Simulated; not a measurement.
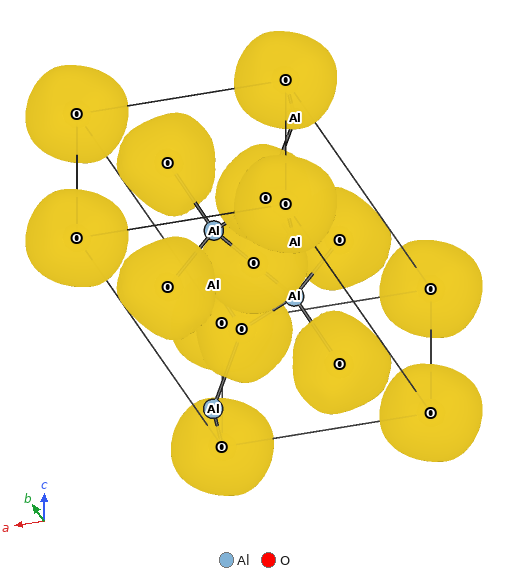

The picture shows: Al$_{2}$O$_{3}$. Isosurface of the ELF at 0.6 (yellow), seen at an oblique angle. Core shells and regions of very low density are left out. Sticks mark near contacts.

Space group Pnnm; a cell that goes back to a database of computed crystals (as listed there, or changed since), not necessarily the ambient phase; started from the database structure prototype, which need not be the ambient phase.

These are results of DFT, PBEsol, plane waves, PAW, not measurements.

Core electrons are frozen (PAW), and the valence fields are smoothed inside the atomic spheres.

```
Al O
1.0
     4.66791    0.00000    0.00000
     0.00000    9.66066    0.00000
     0.00000    0.00000    3.00277
Al O
4 6
Direct
  0.42602 0.33004 0.50000
  0.57398 0.66996 0.50000
  0.92602 0.16996 0.00000
  0.07398 0.83004 0.00000
  0.74712 0.22571 0.50000
  0.00000 0.00000 0.00000
  0.75288 0.72571 0.00000
  0.24712 0.27429 0.00000
  0.25288 0.77429 0.50000
  0.50000 0.50000 0.50000
```

### Describe the localisation domains.

At this value the surface marks out six regions on O in which the atom's valence shell and bonds are merged, counted in one cell of 10 atoms. Any copies at cell faces, edges or corners count once. Profiles from the grid: Al–O (1.68 Å): the ELF peaks at about 0.85 in the valence shell of O, 0.7 Å from its nucleus, and is about 0.80 at the midpoint. Al–O (1.80 Å): the ELF peaks at about 0.85 in the valence shell of O, 0.7 Å from its nucleus, and is about 0.80 at the midpoint.

### Metal or insulator at this level of theory?

It is gapped, with a Kohn–Sham gap of 3.4 eV on the k-point mesh (the band edges may lie off the mesh, which would make the gap smaller).

Cost: the PBEsol relaxation behind this (10 atoms in its input) took 39 s (wall time) on 4 threads of Arm Neoverse V2, with a peak memory of 0.53 GiB. Command: `dft run input.yaml --threads 4 --pin off --max-ram 6451MiB --backend cpu --events-out ev --progress --plain --runs-dir out`. The host was shared with other jobs. The program was a development build.
